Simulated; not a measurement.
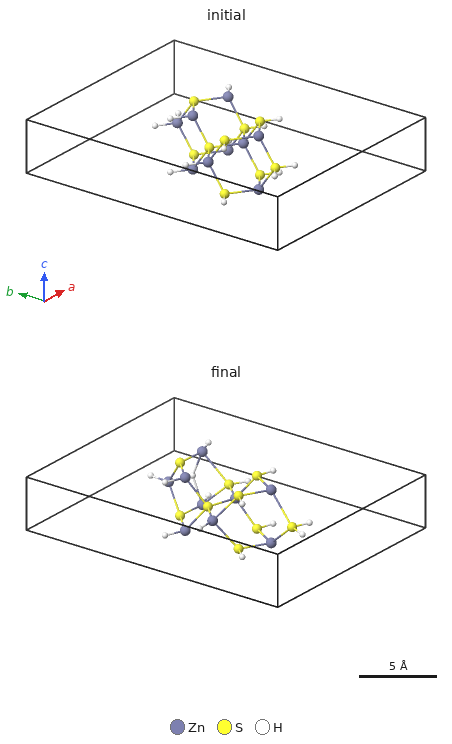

The structure of a wire of composition Zn3H5S3 before (top) and after (bottom) a relaxation, at one scale.

Style: ball-and-stick. Shown: the cell of the calculation, with the vacuum cut short, from a free direction.

Case: wire along [1 1 0], 12 atoms a period, capped with H.

Theory: DFT PBE, scalar-relativistic, plane waves, PAW. Settings: plane-wave cutoff 420 eV; k-point mesh 1 × 1 × 9; occupations gaussian; smearing width 0.05 eV; no spin polarisation; cell relaxed at fixed a, b, alpha, beta, gamma; force threshold 0.02 eV/Å; at most 45 steps.

Describe what moved and what it gained.

Answer. The run was cut off at its time limit before it had confirmed the relaxation, so the last structure need not be the relaxed one. The energy falls by 2.399 eV per cell of the calculation in 38 accepted moves (39 points after the start). The largest force component goes from 1.7 to 0.05 eV/Å. The line search rejected the trial step at point 25 of the run, counted from 0. The atom that moves furthest relative to the centre of the atoms is an H atom (1.84 Å). Largest moves by element: H 1.84 Å, Zn 1.75 Å, S 1.15 Å. Along the periodic axis the drawn cell goes c 3.849 → 3.819 Å (−0.8 %). Some distances before and after: H–Zn 4.149 → 2.057 Å, S–Zn 2.357 → 2.920 Å, S–Zn 2.357 → 2.790 Å, H–Zn 1.550 → 1.881 Å. Bond angles that change, for instance: S–Zn–H 109.5° → 156.2°, Zn–S–Zn 109.5° → 79.1°, S–Zn–H 109.5° → 138.7°. Cost: 42 min on 4 threads of Intel(R) Xeon(R) Processor @ 2.50GHz (Skylake/Cascade Lake), with other jobs on the host, peak memory 2.6 GiB.
